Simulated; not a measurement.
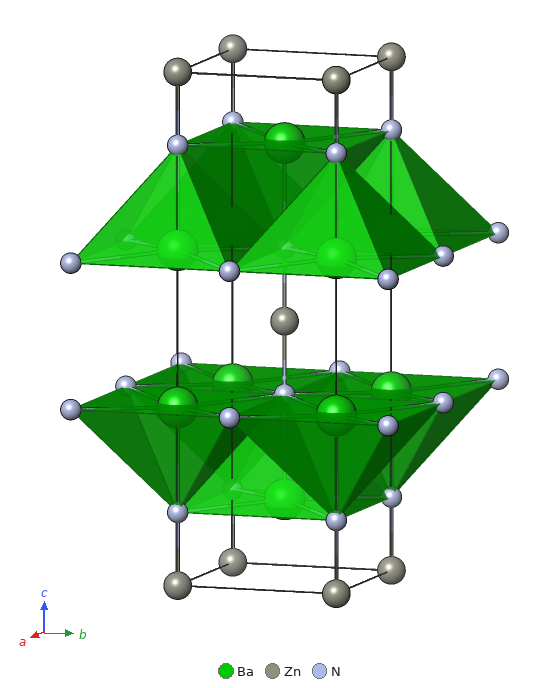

The figure gives a polyhedral picture of the atoms, viewed slightly off an axis. The conventional unit cell is outlined; an atom on or near a face, edge or corner is repeated at each equivalent position. Some atoms of the next cells are drawn as well.

Ba2ZnN2, space group I4/mmm (No. 139), a = 4.070 Å, b = 4.070 Å, c = 12.582 Å, α = 90.00°, β = 90.00°, γ = 90.00°. The model was built from a structure based on an entry of the Crystallography Open Database. The cell was then strained or its atoms displaced on purpose. It was the input of a calculation with the program.

This one geometry was computed with an electronic-structure code (DFT, plane waves, PAW) at three levels of theory: PBE, HSE06 and r2SCAN. It was relaxed with r2SCAN and then strained.

Question: How does the band gap change with the level of theory?

Answer: PBE: a gap of 0.29 eV, direct; r2SCAN: a gap of 0.46 eV, direct; HSE06: a gap of 1.00 eV, direct.

Question: Collect the results in a table.

Answer:
| level | cutoff (eV) | k-mesh of the run's cell | gap (eV) | pressure (GPa) |
| --- | --- | --- | --- | --- |
| PBE | 420 | 8×8×8 | 0.29 | 6.4 |
| HSE06 | 420 | 6×6×6 | 1.00 | 5.3 |
| r2SCAN | 500 | 8×8×8 | 0.46 | 5.4 |

Gaps are taken on the k-mesh, the band path or extra points of each run.

Wall times with 5 atoms in the input: PBE single point, 4.1 s; r2SCAN single point, 9 s; HSE06 single point, 5.1 min. They ran on 4 threads of Arm Neoverse V1. The times give a sense of scale, and aren't a controlled comparison. The hosts were shared, so the times are rough. The program was a development build.
